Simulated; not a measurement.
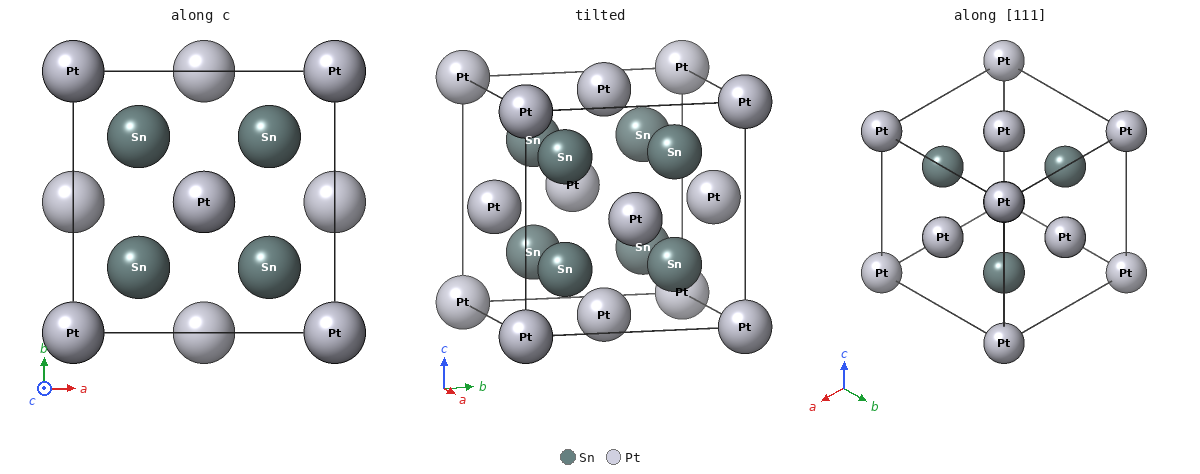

This spheres-only model is shown along the c axis, slightly off an axis and along [111]. The frame is the conventional unit cell; atoms at its boundary are shown with their periodic copies. Cell: a = 6.343 Å, b = 6.343 Å, c = 6.343 Å, α = 90.00°, β = 90.00°, γ = 90.00°.

- The formula is Sn$_{2}$Pt.
- It is face-centred cubic, space group Fm-3m (No. 225).
- This arrangement goes by the name fluorite (CaF₂ type).
- It has 12 atoms to the cell (8 Sn, 4 Pt).
- Around each Sn lie four Pt in a tetrahedral arrangement at about 2.7 Å. About every Pt there are eight Sn in a cubic arrangement at about 2.7 Å.

The structure was taken from a structure as deposited in the Crystallography Open Database. The cell was then strained or its atoms displaced on purpose. A calculation with the program used it as input.

At this level of theory the run's own cell isn't at rest (compressed, at 12 GPa), so its distances can differ from those at equilibrium, the more so the softer the solid.

The PBE single point behind this (3 atoms in its input) took 5.8 s on one thread (processor not recorded). Launch command: `dft run input.yaml --threads 1 --pin off --max-ram 1331MiB --backend cpu --events-out ev --progress --plain --runs-dir out`. The program was a development build.
